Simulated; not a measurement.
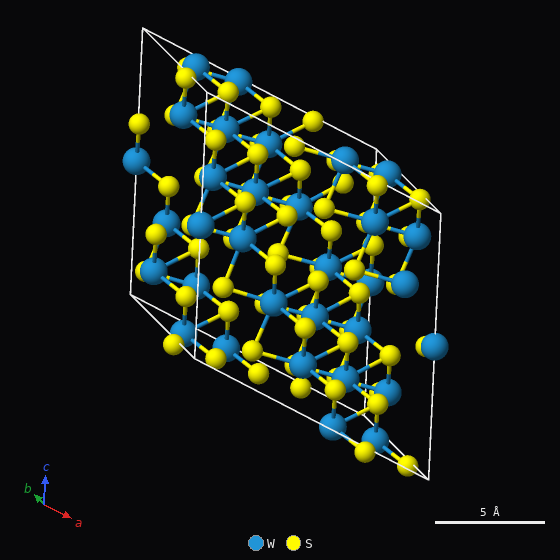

Drawn in the ball-and-stick manner and seen slightly off an axis. The outline marks the supercell. The host is WS$_{2}$, in a cell of 72 sites, and the cell is neutral.

What defect is present?

A tungsten vacancy. Around the empty site lie six S at about 2.5 Å.

Run with an electronic-structure code, DFT PBE, scalar-relativistic, plane waves, PAW and these settings: wavefunction cutoff 420 eV, a 1×1×1 mesh of k-points, Gaussian smearing of 0.01 eV, collinear spins.

Does the defect carry a magnetic moment?

No net moment.

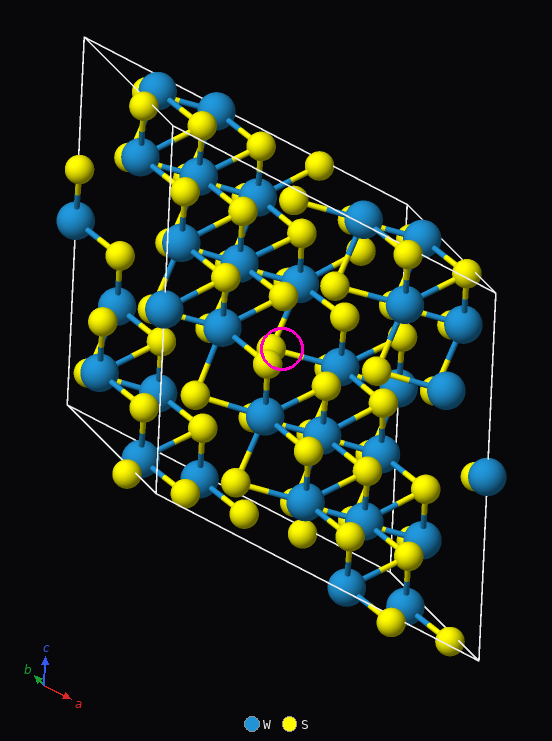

The same cell with a ring at the defect's site.

The atoms were relaxed in the host's cell with DFT PBE, scalar-relativistic, plane waves, PAW.

Timing: the PBE relaxation behind this (71 atoms in its input) took 3.5 min of wall time on 4 threads of Arm Neoverse V1, with a peak memory of 3.4 GiB. The machine was shared with other jobs. The program was a development build.
